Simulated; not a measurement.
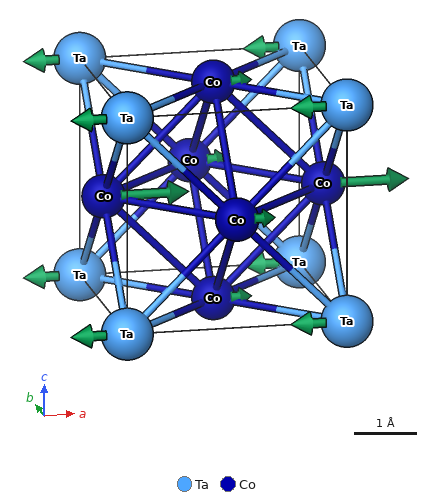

One vibrational mode of crystalline TaCo₃ at the zone centre. The green arrows give the relative displacements of the atoms. Style: ball-and-stick. Shown: the cell of the calculation, slightly off an axis.

The calculation used DFT PBE, scalar-relativistic, plane waves, PAW. Settings: plane-wave cutoff 420 eV; k-point mesh 12 × 12 × 12; occupations fermi dirac; smearing width 0.15 eV; no spin polarisation.

The frequencies depend somewhat on the k-mesh and the smearing.

Question: Give the symmetry, activity and frequency of this mode.

Answer: This is the T₁u mode (triply degenerate; one member of the set is drawn) at 163 cm⁻¹, the lowest optical level, infrared-active by symmetry. All motion is along a; the kinetic energy is shared as Co 58 %, Ta 42 %. The crystal is a metal, so free carriers screen the infrared response.

Time and hardware: the PBE phonon run behind this took 29 min on one thread of Arm Neoverse V2, with a peak memory of 1.7 GiB. The host was shared with other jobs. The program was a development build.
